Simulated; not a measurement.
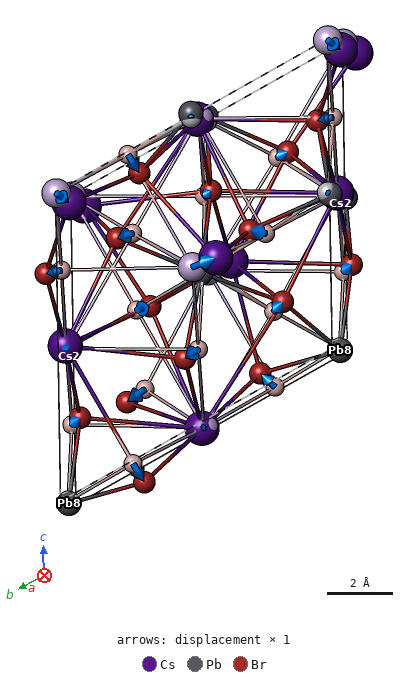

A relaxation of solid CsPbBr3 (set up in P1). The starting structure is drawn faded, the final one solid; blue arrows show the displacements, at their true length.

Style: ball-and-stick. Shown: the cell of the calculation, from a free direction.

All numbers below come from an electronic-structure code, DFT PBEsol, scalar-relativistic, plane waves, PAW. Settings: plane-wave cutoff 420 eV; k-point mesh 2 × 2 × 2; occupations gaussian; smearing width 0.02 eV; mesh shifted by (0.5, 0.5, 0.5); no spin polarisation; atoms relaxed in a fixed cell; force threshold 0.03 eV/Å; at most 25 steps.

Question: Describe the change and its energy.

Answer: Over 12 geometry steps the energy falls by 23.4 meV per atom. The largest force component goes from 0.45 to 0.015 eV/Å. The largest move is that of a Cs atom, 0.94 Å roughly along [−1 −1 0]. Largest moves by element: Cs 0.94 Å, Br 0.78 Å, Pb 0.14 Å. The cell stays as it was. Near-neighbour distances that change, for instance: Br–Cs 4.187 → 5.550 Å, Br–Cs 4.223 → 5.551 Å, Br–Cs 4.089 → 5.407 Å, Br–Cs 4.276 → 5.489 Å. Near contacts open: Br–Cs (4.09 → 5.41 Å), Br–Cs (4.19 → 5.55 Å), Br–Cs (4.22 → 5.55 Å). Bond angles that change, for instance: Pb–Br–Pb 178.5° → 151.6°, Cs–Br–Pb 91.3° → 118.1°, Pb–Br–Pb 179.3° → 153.1°. The space group, which depends on the tolerance, stays P1 (No. 1).

Cost: the PBEsol relaxation behind this (20 atoms in its input) took 92 s on 8 threads of Intel Xeon at 2.7 GHz, with a peak memory of 2 GiB. The command was `dft run input.yaml --threads 8 --pin off --max-ram 14336MiB --backend cpu --events-out ev --progress --plain --runs-dir out`. The host was shared with other jobs. The program was a development build.
